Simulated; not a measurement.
**A series of single points on MoTe2**

System: MoTe2 (6 atoms in the cell).
Method: DFT PBE+D3(BJ), scalar-relativistic, plane waves, PAW, no spin polarisation.

The 8 runs differ only in the geometry, by a strain of the cell at fixed fractional positions. Against run 5, the strain is εxx = η and εyy = η. The structure derives from an entry of the Crystallography Open Database.

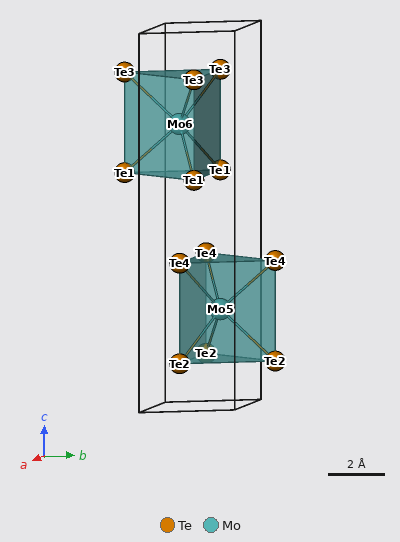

Figure 1. The structure of run 5 (polyhedral view of the cell of the calculation, seen slightly off an axis; polyhedra are completed across the faces of the cell; atoms are numbered from 1 in the order of the input).

### Input of run 5
```yaml
crystal:
  lattice:
    - [3.5488471669, 0.0, 0.0]
    - [-1.7744235834, 3.0733918007, 0.0]
    - [0.0, 0.0, 13.7008448353]
  atoms:
    - { symbol: Te, position: [0.3333333333, 0.6666666667, 0.6173401526] }
    - { symbol: Te, position: [0.6666666667, 0.3333333333, 0.1173401526] }
    - { symbol: Te, position: [0.3333333333, 0.6666666667, 0.8826598474] }
    - { symbol: Te, position: [0.6666666667, 0.3333333333, 0.3826598474] }
    - { symbol: Mo, position: [0.3333333333, 0.6666666667, 0.25] }
    - { symbol: Mo, position: [0.6666666667, 0.3333333333, 0.75] }
basis:
  ecutwfc: 420
kpoints:
  mp_grid: { grid: [12, 12, 2] }
hamiltonian:
  xc: pbe
  dispersion: d3bj
scf:
  occupations: { method: gaussian, width: 0.05 }
output:
  forces: true
  stress: true
  eigenvalues: true
```

Command:
```bash
dft run input.yaml --threads 1 --pin off --max-ram 2560MiB --backend cpu --events-out ev --progress --plain --runs-dir out
```

Run 4 differs from it as follows:
```diff
-    - [3.5488471669, 0.0, 0.0]
-    - [-1.7744235834, 3.0733918007, 0.0]
+    - [3.4439551324, 0.0, 0.0]
+    - [-1.7219775662, 2.9825526342, 0.0]
```

### Results, with one run withheld

```tsv
run	strain parameter η (%)	free energy per atom, from the lowest run given (meV)	pressure (GPa)	gap on the mesh (eV)
1	−7.3892	128.86	15.71	0.33
2	−5.9113	66.23	10.87	0.49
3	−4.4335	24.25	6.69	0.64
4	−2.9557	?	?	?
5	0.0000	0.00	−2.68	0.62
6	1.4778	19.72	−4.96	0.59
7	2.9557	50.79	−6.91	0.56
8	4.4335	91.94	−8.57	0.41
```

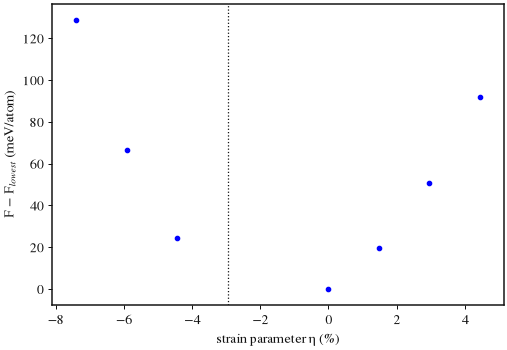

Figure 2. Free energy per atom of the runs given; the dotted line marks run 4.

Fit the runs given and predict run 4.

A cubic polynomial in the coordinate, fitted to the 7 runs given, misses them by at most 0.29 meV per atom. With x = η + 1.2667, it reads F = −7.2525 + 1.4597 x + 3.3097 x² − 0.09087 x³ (meV per atom). At run 4 it gives 0.16 meV per atom, and the run itself gives 0.55. The fit has its minimum at η = −1.4853 %. The gap on the mesh lies between 0.33 eV (run 1) and 0.70 eV (run 4); run 4 has 0.70 eV. These are gaps of this functional on this mesh, which can miss the band edges; they aren't the measured gap.

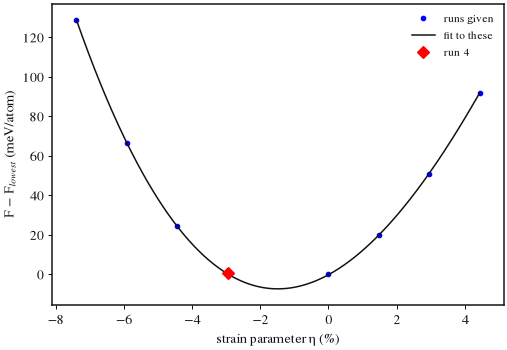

Figure 3. The fit and the withheld run.

### Output, shortened to warnings, some set-up lines, iterations and results (run 4)
```
Basis set: ecut = 420 eV, 2745 PW (Γ), exchange–correlation on 48×48×192 points (8 copies of the dense FFT grid, shifted against one another)
Symmetry: 24 space group operations
k-points: 38 of 288
Initial density: superposition of atomic densities (neutral atoms: chi_scale 0, normalization atom), corrected by the library's trained network
[...]
SCF iter   1: F=—  HF=-37836.581843 eV  |F-HF|=—  |Δ(HF+E_count)|=         —  Δρ=4.44e-3  dr2=8.54e-3  ethr=1.77e-3  ⟨swp⟩=7.7  Hψ=8384  notcnv=0  defer=1
SCF iter   2: F=—  HF=-37836.589291 eV  |F-HF|=—  |Δ(HF+E_count)|=   7.45e-3  Δρ=2.58e-3  dr2=3.42e-3  ethr=9.28e-6  ⟨swp⟩=2.0  Hψ=3194  notcnv=0  defer=16
SCF iter   3: F=—  HF=-37836.592780 eV  |F-HF|=—  |Δ(HF+E_count)|=   3.49e-3  Δρ=1.05e-3  dr2=1.67e-3  ethr=3.72e-6  ⟨swp⟩=2.0  Hψ=2558  notcnv=0  defer=6
SCF iter   4: F=—  HF=-37836.593180 eV  |F-HF|=—  |Δ(HF+E_count)|=   4.00e-4  Δρ=1.14e-4  dr2=1.54e-5  ethr=1.82e-6  ⟨swp⟩=2.0  Hψ=2545  notcnv=0  defer=6
SCF iter   5: F=—  HF=-37836.593195 eV  |F-HF|=—  |Δ(HF+E_count)|=   1.57e-5  Δρ=4.25e-5  dr2=2.30e-6  ethr=1.67e-8  ⟨swp⟩=3.0  Hψ=3801  notcnv=0  defer=6
SCF iter   6: F=—  HF=-37836.593199 eV  |F-HF|=—  |Δ(HF+E_count)|=   3.18e-6  Δρ=1.12e-5  dr2=2.48e-7  ethr=2.50e-9  ⟨swp⟩=2.0  Hψ=2707  notcnv=0  defer=6
SCF iter   7: F=-37836.593199 eV  HF=-37836.593199 eV  |F-HF|=7.17e-9  |Δ(HF+E_count)|=   1.39e-7  Δρ=3.67e-6  dr2=3.31e-8  ethr=1.09e-10  ⟨swp⟩=9.4  Hψ=7968  notcnv=0
SCF 1 converged in 7 iterations: F = -37836.593199 eV  dr2 = 3.31e-8
SCF converged after 7 iterations
Free energy (F): -37836.593199 eV
Harris-Foulkes:  -37836.593199 eV  (|F-HF|=7.17e-9)
Internal energy: -37836.593199 eV  (E = F + TS)
E sigma→0 (E₀):  -37836.593199 eV
Fermi energy:    13.912946 eV
--- Per-component energies (eV) ---
  E_band       = -1046.314370
  E_kinetic    = 1615.174407
  E_local      = -6815.422137  (includes V_loc(G=0)·N_el)
  E_nonlocal   = -952.295516
  E_hartree    = 3898.800998
  E_xc         = -868.560813
  E_vxc        = -880.752243  (∫ρ·V_xc dr)
  E_paw        = -25054.197356  (= ΣΔE_a)
  E_vpaw       = -1810.619710  (= ΣTr[D̂ρ^β])
  E_aug_tail   = -0.000603  (compensation charges beyond the density's cutoff)
  E_ewald      = -9656.664923
  E_disp       = -3.427255  (pairwise vdW)
  E_smearing   = -0.000000  (= −TS)
  E_closure    = 0.000000  (closes the sum)
  Σ components = -37836.593199   (vs F -37836.593199, Δ=0.00e0)
--- Forces (eV/Å), atoms counted from 1 ---
  atom   1  Te     0.00000000     0.00000000    -0.27594338
  atom   2  Te     0.00000000    -0.00000000    -0.27594338
  atom   3  Te     0.00000000     0.00000000     0.27594338
  atom   4  Te     0.00000000    -0.00000000     0.27594338
  atom   5  Mo     0.00000000     0.00000000     0.00000000
  atom   6  Mo     0.00000000    -0.00000000    -0.00000000
  max |Σ_I F_I| component: 1.85e-17 eV/Å
--- Stress (GPa, compression-positive) ---
        3.422617       0.000000      -0.000000
        0.000000       3.422617      -0.000000
       -0.000000      -0.000000       2.420410
  P = ⅓ Tr σ = 3.0885 GPa (30.885 kbar)
```

Time and hardware: 8 timed runs behind this (PBE+D3(BJ) single point; inputs of 6 atoms) took 12 to 19 s of wall time each (median 15 s), on one thread of Intel Xeon Platinum 8259CL (Skylake/Cascade Lake). The hosts were shared with other jobs. The program was a development build.
